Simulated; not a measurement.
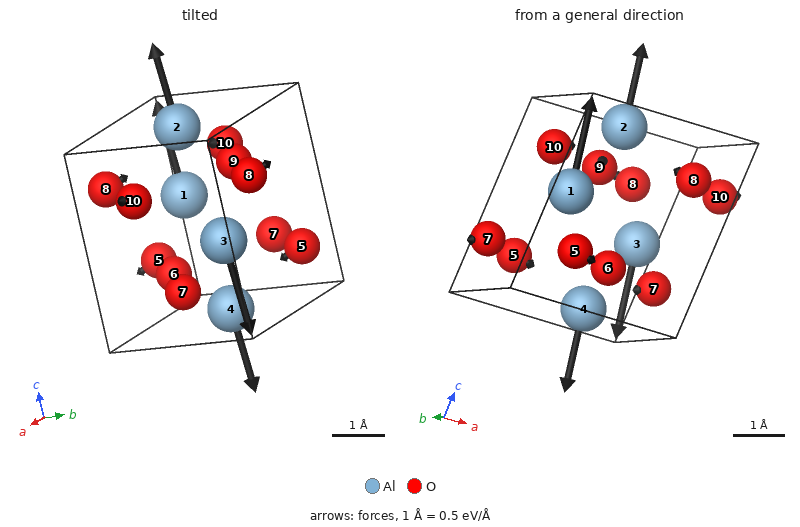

The figure gives a spheres-only picture of the atoms, viewed slightly off an axis and from a general direction. The edges of the cell (the run's own, in a reduced setting) are marked. The arrows are the computed forces on the atoms.

System: Al2O3. Theory: DFT r2SCAN, scalar-relativistic, plane waves, PAW. Numerical settings: 500 eV cutoff, k-points about 0.27 Å⁻¹ apart, Gaussian smearing of 0.05 eV, no spin polarisation.

Q: Do the forces show a relaxed structure?

A: No. The atoms still feel forces of up to about 0.76 eV/Å, far above a usual threshold of 0.01 to 0.03 eV/Å.

The initial geometry was a structure as deposited in the Crystallography Open Database. The cell was then strained or its atoms displaced on purpose. It went into a calculation with the program.

A run of the r2SCAN single point behind this (10 atoms in its input) took 4.1 s of wall time on 2 threads of AMD EPYC 9R45 (Zen 5), with a peak memory of 0.72 GiB. The host was shared, and the program was a development build.
